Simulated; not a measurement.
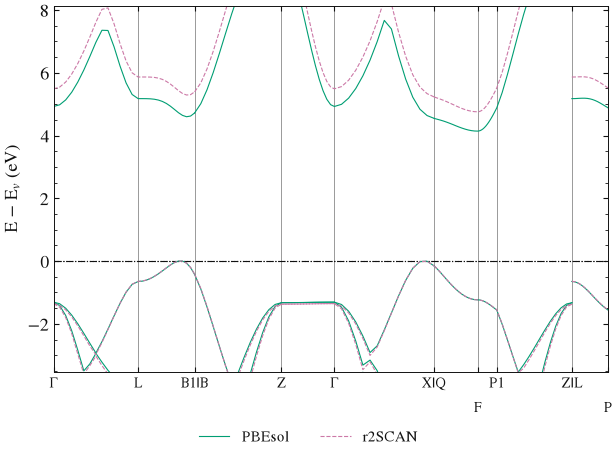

Band structures of BN, space group R3m, 2 atoms in the primitive cell (a = 2.502 Å, c = 10.119 Å (hexagonal axes)), by two methods on the same cell. Each is counted from its own valence-band top.

**What changes from one method to the other?**

PBEsol gives a gap of 4.14 eV along the path and r2SCAN gives a gap of 4.76 eV along the path. Over the top 3 filled bands the two differ by 0.14 eV on average.

Settings. PBEsol: built-in PAW, no spin polarisation, no spin-orbit coupling, 12×12×12 k mesh, 420 eV cutoff, Fermi-Dirac smearing of 0.05 eV. r2SCAN: built-in PAW, no spin polarisation, no spin-orbit coupling, 12×12×12 k mesh, 500 eV cutoff, Fermi-Dirac smearing of 0.05 eV.

In reduced coordinates of the cell that was run, L is (0.5, 0, 0), B1 is (0.5, 0.197, −0.197), B is (0.803, 0.5, 0.197), Z is (0.5, 0.5, 0.5), X is (0.349, 0, −0.349), Q is (0.651, 0.349, 0), F is (0.5, 0.5, 0), P1 is (0.651, 0.651, 0.197) and P is (0.803, 0.349, 0.349). Bands are joined in order of energy. The PAW data sets were made with another functional. LDA, GGA and most meta-GGA functionals understate gaps. The usual form of BN is layered hexagonal.

Wall time of the runs with 2 atoms in the input: PBEsol band structure, 3.1 s; r2SCAN band structure, 5.5 s. They ran on 2 threads of Arm Neoverse V2. The times give a sense of scale, and aren't a controlled comparison. The hosts were shared, so the times are rough. The program was a development build.
